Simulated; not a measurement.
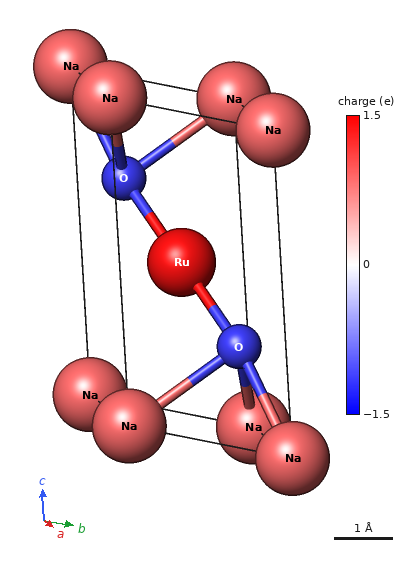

The crystal in a ball-and-stick representation, seen slightly off an axis. Lines trace the edges of the simulation cell. The atoms of this NaRuO₂ cell are coloured by their Bader charge.

Setup: DFT, PAW plane waves, PBE, spin-orbit; a 420 eV plane-wave basis, k-grid 7×7×7, Fermi-Dirac smearing of 0.037 eV, spinor wavefunctions. The state is ferromagnetic. The pressure of the cell is 11 GPa.

### What charges do the elements carry?

Most positive: Ru; most negative: O. Charges: about Na +0.9 e; Ru +1.4 e; O -1.1 e.

Note that this is a structure as deposited in the Crystallography Open Database, scaled to 97.4 % of the listed volume, and that it hasn't been relaxed. It was the input of a calculation with the program.

At this level of theory the cell isn't at rest (compressed, at 11 GPa and force components up to 1.0 eV/Å), so its distances can differ from those at equilibrium, the more so the softer the solid, and its magnetic state may change on relaxation.

The run behind this (4 atoms in its input) took 79 s on 2 threads (processor not recorded). The program was a development build.
